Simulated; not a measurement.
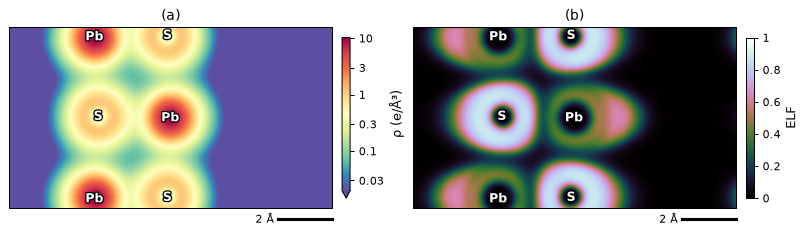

PbS. (a) valence electron density; (b) ELF on the (010) plane of the conventional cell.

Space group Aem2; a cell that goes back to a database of computed crystals (as listed there, or changed since), not necessarily the ambient phase.

All numbers below come from an electronic-structure code, DFT PBE+D3(BJ), scalar-relativistic, plane waves, PAW.

Core electrons are frozen (PAW), and the valence fields are smoothed inside the atomic spheres.

**Interpret the plot.**

- Atoms in the plane: Pb and S.
- Pb–S (2.69 Å): the density is about 0.37 e/Å³ at the midpoint; the ELF peaks at about 0.85 in the valence shell of S, 0.8 Å from its nucleus, and drops to about 0.25 between the two atoms.
- Pb–S (2.96 Å): ρ at the midpoint is about 0.22 e/Å³; the ELF peaks at about 0.85 in the valence shell of S, 0.8 Å from its nucleus, and drops to about 0.20 between the two atoms.
- Pb–S (3.06 Å): the density is about 0.19 e/Å³ at the midpoint; the ELF peaks at about 0.85 in the valence shell of S, 0.8 Å from its nucleus, and drops to about 0.20 between the two atoms.
- The density dies away to nearly zero in the voids.

**Metal or insulator at this level of theory?**

It is gapped, with a Kohn–Sham gap of 1.9 eV at the computed k-points, an upper bound to the gap of this method.

Time and hardware: the PBE+D3(BJ) single point behind this (4 atoms in its input) needed 12 s (wall time) on one thread (processor not recorded). Launch command: `dft run input.yaml --threads 1 --pin off --max-ram 1228MiB --backend cpu --events-out ev --progress --plain --runs-dir out`. The program was a development build.
